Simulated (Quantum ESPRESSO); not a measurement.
## La₂O₃: 7 runs along one coordinate

System: La₂O₃ (P-3m1, 5 atoms in the cell).
Method: Kohn-Sham DFT of a periodic cell, LDA, GBRV 1.5 LDA, no spin polarisation (Quantum ESPRESSO 7.5).

The 7 runs differ only in the geometry, by an even scaling of the cell at fixed fractional positions. The structure derives from a Materials Project entry.

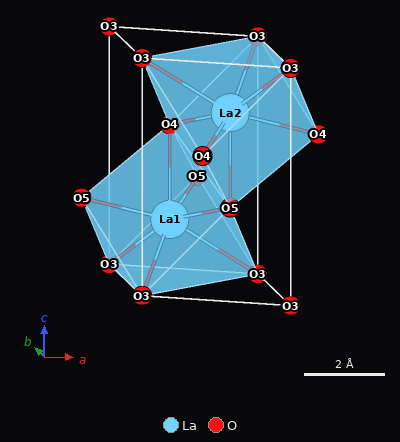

Figure 1. The structure of run 4 (polyhedral view of the cell of the calculation, seen slightly off an axis; polyhedra are completed across the faces of the cell; atoms are numbered from 1 in the order of the input). An atom can appear more than once, as a periodic image.

## Input of run 4
```
&CONTROL
  calculation = 'scf'
  prefix = 'pwscf'
  outdir = './tmp'
  pseudo_dir = './pseudo'
  tstress = .true.
  disk_io = 'nowf'
/
&SYSTEM
  ibrav = 0
  nat = 5
  ntyp = 2
  ecutwfc = 45
  ecutrho = 360
  nbnd = 28
  occupations = 'smearing'
  smearing = 'fd'
  degauss = 0.00367493
/
&ELECTRONS
  conv_thr = 1d-09
  electron_maxstep = 120
  mixing_beta = 0.5
/
ATOMIC_SPECIES
La   138.9055 la_lda_v1.uspp.F.UPF
O     15.9990 o_lda_v1.2.uspp.F.UPF
CELL_PARAMETERS angstrom
   3.9307778780    0.0000000000    0.0000000000
  -1.9653889390    3.4041534990    0.0000000000
   0.0000000000    0.0000000000    6.1119535200
ATOMIC_POSITIONS crystal
La     0.3333333333    0.6666666667    0.2462356800
La     0.6666666667    0.3333333333    0.7537643200
O      0.0000000000    0.0000000000    0.0000000000
O      0.3333333333    0.6666666667    0.6458906500
O      0.6666666667    0.3333333333    0.3541093500
K_POINTS automatic
8 8 5 0 0 0
```

Command:
```bash
OMP_NUM_THREADS=1 mpirun -n 2 pw.x -nk 2 -in pw.in > pw.out
```

Lattice vectors (Å) and fractional positions of run 4:
```
   3.930778    0.000000    0.000000
  -1.965389    3.404153    0.000000
   0.000000    0.000000    6.111954
La  0.333333  0.666667  0.246236
La  0.666667  0.333333  0.753764
O   0.000000  0.000000  0.000000
O   0.333333  0.666667  0.645891
O   0.666667  0.333333  0.354109
```

Run 2 differs from it as follows:
```diff
-   3.9307778780    0.0000000000    0.0000000000
-  -1.9653889390    3.4041534990    0.0000000000
-   0.0000000000    0.0000000000    6.1119535200
+   3.8776527457    0.0000000000    0.0000000000
+  -1.9388263728    3.3581457848    0.0000000000
+   0.0000000000    0.0000000000    6.0293494275
```

## Results, with one run withheld

| run | volume per atom (Å³) | free energy per atom, from the lowest run given (meV) | pressure (GPa) | gap on the mesh (eV) |
| --- | --- | --- | --- | --- |
| 1 | 15.375 | 0.00 | 3.04 | 3.81 |
| 2 | 15.703 | ? | ? | ? |
| 3 | 16.030 | 0.45 | −3.25 | 3.82 |
| 4 | 16.357 | 9.66 | −5.92 | 3.82 |
| 5 | 16.684 | 24.01 | −8.30 | 3.80 |
| 6 | 17.011 | 42.99 | −10.43 | 3.77 |
| 7 | 17.338 | 66.08 | −12.34 | 3.74 |

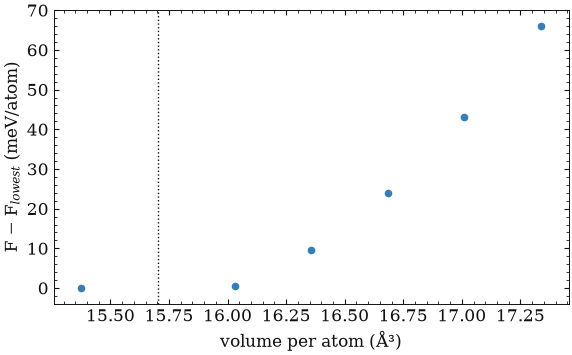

Figure 2. Free energy per atom of the runs given; the dotted line marks run 2.

What should run 2 give?

A cubic polynomial in V^(−2/3) (the Birch–Murnaghan form), fitted to the 6 runs given, misses them by at most 0.01 meV per atom. With x = V^(−2/3) − 0.15464 Å⁻², it reads F = 13.013 − 6454.9 x + 6.4654e+05 x² + 7.0893e+05 x³ (meV per atom). At run 2 it gives −3.00 meV per atom, and the run itself gives −2.98. The slope of the fit gives a pressure −dF/dV of −0.17 GPa there, and the run prints −0.28 GPa. The two needn't agree exactly: the fit is approximate, and the printed stress carries an error of its own. The fit has its minimum at 15.685 Å³ per atom, where V d²F/dV² gives 152 GPa. Cell shape and fractional positions are held, so this is the stiffness under even scaling; the relaxed bulk modulus wasn't computed. The gap on the mesh lies between 3.74 eV (run 7) and 3.82 eV (run 3); run 2 has 3.82 eV. These are gaps of this functional on this mesh, which can miss the band edges; they aren't the measured gap.

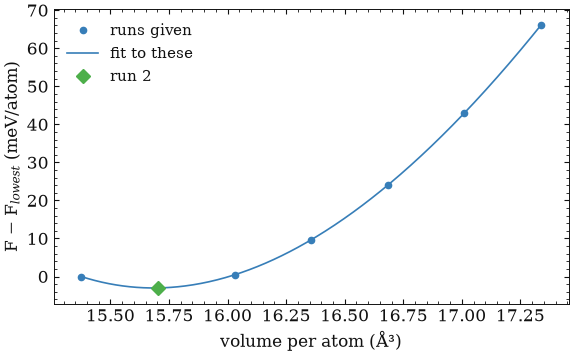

Figure 3. The fit and the withheld run.

## Some lines of the output (run 2)
```
[...]
     total energy              =    -302.13377147 Ry
     total energy              =    -302.13064751 Ry
     total energy              =    -302.13212489 Ry
     total energy              =    -302.13230582 Ry
     total energy              =    -302.13233778 Ry
     total energy              =    -302.13233870 Ry
     total energy              =    -302.13234044 Ry
     total energy              =    -302.13234083 Ry
     total energy              =    -302.13234081 Ry
     the Fermi energy is    12.0705 ev
!    total energy              =    -302.13234083 Ry
     The total energy is F=E-TS. E is the sum of the following terms:
     Computing stress (Cartesian axis) and pressure
          total   stress  (Ry/bohr**3)                   (kbar)     P=       -2.82
```

Notes on the run: negative rho.

Run times: 7 timed runs behind this (LDA single point; inputs of 5 atoms) took 58 to 86 s of wall time each (median 65 s), on 2 MPI ranks of Arm Neoverse V2. The hosts were shared, so the times are rough.
